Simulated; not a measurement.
# Calculations on NaBi

Part 1: Relaxation

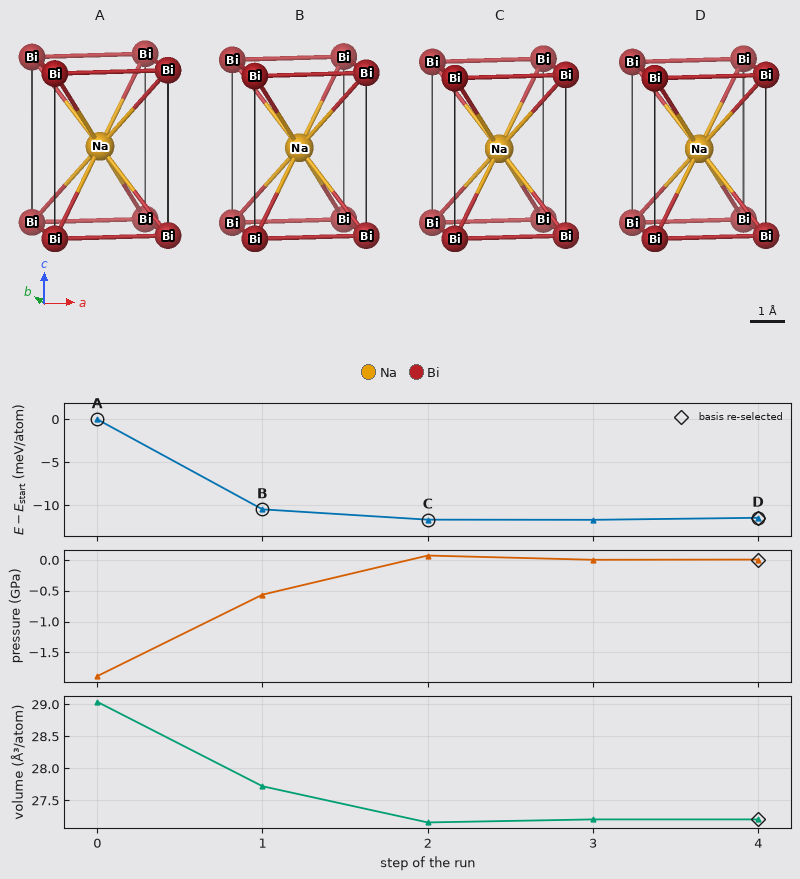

Frames of a relaxation of solid NaBi (set up in P4/mmm), marked on the history of the run. The picture is a ball-and-stick view of the cell of the calculation, seen slightly off an axis.

Case: relaxed again under DFT PBE+D3(BJ), scalar-relativistic, plane waves, PAW.

Method: DFT PBE+D3(BJ), scalar-relativistic, plane waves, PAW. Set-up: plane-wave cutoff 420 eV; k-point mesh 12 × 12 × 10; occupations gaussian; smearing width 0.1 eV; no spin polarisation; cell and atoms relaxed; force threshold 0.005 eV/Å; at most 50 steps.

### Describe the path.

After 3 accepted moves (4 points after the start) the energy has fallen by 11.4 meV per atom. All forces vanish by symmetry, so only the cell relaxes. The pressure goes from −1.89 to 0.01 GPa. At 1 point the geometry stayed and the basis and grid were re-selected for the new cell (energy shift of 0.2 meV per atom at most each time). No atom moves by more than 0.005 Å relative to the cell. The drawn cell changes as follows: a = b 3.424 → 3.362 Å (−1.8 %), c 4.955 → 4.815 Å (−2.8 %); the volume changes by −6.3 %. Near-neighbour distances that change, for instance: Bi–Na 3.464 → 3.383 Å, Bi–Bi 3.424 → 3.362 Å, Na–Na 3.424 → 3.362 Å. The space group stays P4/mmm (No. 123). From step 0 to 1: volume −4.5 %, energy −10.5 meV per atom. From step 1 to 2: volume −2.0 %, energy −1.2 meV per atom. From step 2 to 4: volume +0.2 %, energy +0.2 meV per atom.

```json
{"step": "0", "E − E(0), meV/atom": "0.00", "pressure, GPa": "-1.89", "volume, Å³/atom": "29.040", "note": ""}
{"step": "1", "E − E(0), meV/atom": "-10.46", "pressure, GPa": "-0.56", "volume, Å³/atom": "27.722", "note": ""}
{"step": "2", "E − E(0), meV/atom": "-11.66", "pressure, GPa": "0.07", "volume, Å³/atom": "27.157", "note": ""}
{"step": "3", "E − E(0), meV/atom": "-11.68", "pressure, GPa": "0.00", "volume, Å³/atom": "27.205", "note": ""}
{"step": "4", "E − E(0), meV/atom": "-11.45", "pressure, GPa": "0.01", "volume, Å³/atom": "27.205", "note": "same geometry, new basis"}
```

Part 2: Relaxation

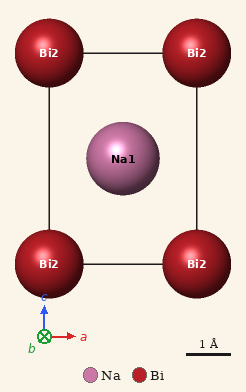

This is the input geometry for a relaxation of crystalline NaBi (set up in P4/mmm). The picture is a spheres-only view of the cell of the calculation, seen along the b axis.

Level of theory: DFT PBEsol, scalar-relativistic, plane waves, PAW.

The input:
```yaml
crystal:
  lattice:
    - [3.40520362, 0.0, 0.0]
    - [0.0, 3.40520362, 0.0]
    - [0.0, 0.0, 4.86713862]
  atoms:
    - { symbol: Na, position: [0.5, 0.5, 0.5] }
    - { symbol: Bi, position: [0.0, 0.0, 0.0] }
basis:
  ecutwfc: 420
kpoints:
  mp_grid: { grid: [12, 12, 10] }
hamiltonian:
  xc: pbesol
scf:
  occupations: { method: gaussian, width: 0.1 }
output:
  forces: true
  stress: true
  eigenvalues: true
relax:
  adjacent_minimum: "off"
  f_tol: 0.005
  max_steps: 80
  cell: { stress_tol: 0.05 }
```

### Where does the relaxation end?

After 2 accepted moves (3 points after the start) the energy has fallen by 4.0 meV per cell of the calculation. All forces vanish by symmetry, so only the cell relaxes. The pressure goes from −0.63 to 0.03 GPa. The SCF was repeated once at an unchanged geometry on a basis and grid sized afresh for the cell, which shifted the energy by 0.1 meV per cell of the calculation at most. The atoms keep their places relative to the cell (all moves are under 0.005 Å). The volume changes by −1.8 %, with a = b 3.405 → 3.364 Å (−1.2 %), c 4.867 → 4.897 Å (+0.6 %). Among the contacts that change: Bi2–Bi2 3.405 → 3.364 Å, Na1–Na1 3.405 → 3.364 Å, Na1–Bi2 3.423 → 3.414 Å. The space group stays P4/mmm (No. 123).

The end point in the same view:

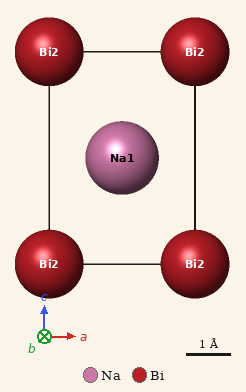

Part 3: A change

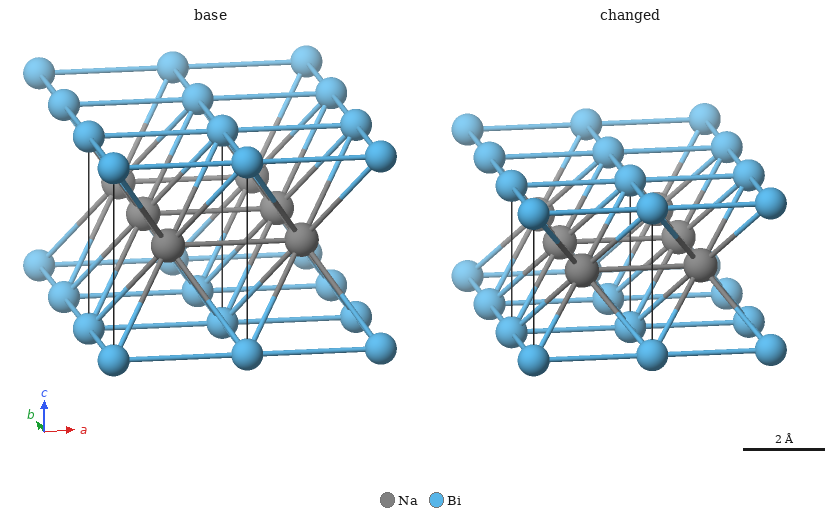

Left: crystalline NaBi (set up in P4/mmm). Right: the same structure after one change, at the same scale. The picture is a ball-and-stick view of the cell of the calculation, repeated 2 × 3 × 1 with one cell outlined, seen slightly off an axis.

Computed with DFT PBEsol, scalar-relativistic, plane waves, PAW. Set-up: plane-wave cutoff 420 eV; occupations gaussian; smearing width 0.1 eV; no spin polarisation. The k-mesh is chosen for each cell (12×12×10, 14×14×10).

The crystal is put under a hydrostatic pressure of 50 GPa. Cell and atoms are relaxed at that pressure.

Q: What does the change do?

A: The energy rises by 1087 meV per atom. (The two runs use different k-meshes.) The pressure goes from 0.0 to 50.0 GPa. The volume changes by −39.9 %, with a = b 3.364 → 2.986 Å (−11.2 %), c 4.897 → 3.734 Å (−23.7 %). No atom moves by more than 0.005 Å relative to the cell. Some distances before and after: Na–Na 4.897 → 3.734 Å, Bi–Na 3.414 → 2.819 Å, Na–Na 3.364 → 2.986 Å, Bi–Bi 3.364 → 2.986 Å. The space group stays P4/mmm (No. 123).

Part 4: Series

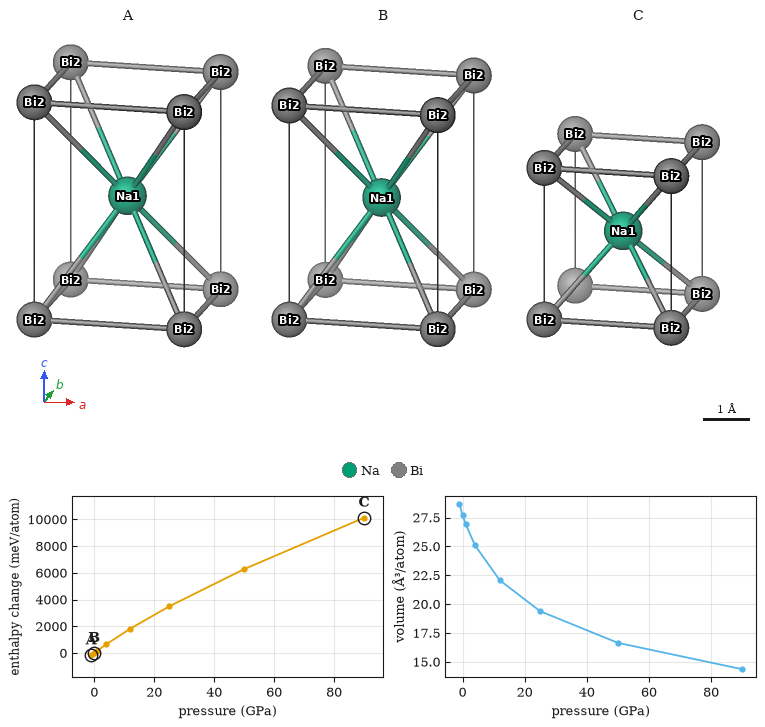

Members of a series of calculations on solid NaBi (set up in P4/mmm), marked on the first curve. The picture is a ball-and-stick view of the cell of the calculation, seen slightly off an axis.

Theory: DFT PBEsol, scalar-relativistic, plane waves, PAW. Settings: plane-wave cutoff 420 eV; occupations gaussian; smearing width 0.1 eV; no spin polarisation. The k-mesh is chosen for each cell (12×12×10, 14×14×10, 14×14×12).

**Describe the series.**

The structure is relaxed at several pressures. A (pressure −1.0 GPa): enthalpy change −176 meV/atom, volume 28.68 Å³ per atom. B (pressure 0.0 GPa): enthalpy change 0.0 meV/atom, volume 27.71 Å³ per atom. C (pressure 90.0 GPa): enthalpy change 10125 meV/atom, volume 14.36 Å³ per atom. The rest compares A with C. The drawn cell changes as follows: a = b 3.397 → 2.878 Å (−15.3 %), c 4.969 → 3.469 Å (−30.2 %); the volume changes by −49.9 %. Near-neighbour distances before and after: Na–Na 4.969 → 3.469 Å, Bi–Na 3.456 → 2.674 Å, Na–Na 3.397 → 2.878 Å.

Run times: 9 of the runs behind this (inputs of 2 atoms) needed 17 to 53 s of wall time each (median 48 s), on one thread of Intel Xeon 6975P-C (Granite Rapids), where recorded. Among them: PBEsol cell relaxation, 17 s; PBE+D3(BJ) cell relaxation, 48 s. Each time covers all that its run computed. Some hosts were shared, so the times are rough. The program was a development build.
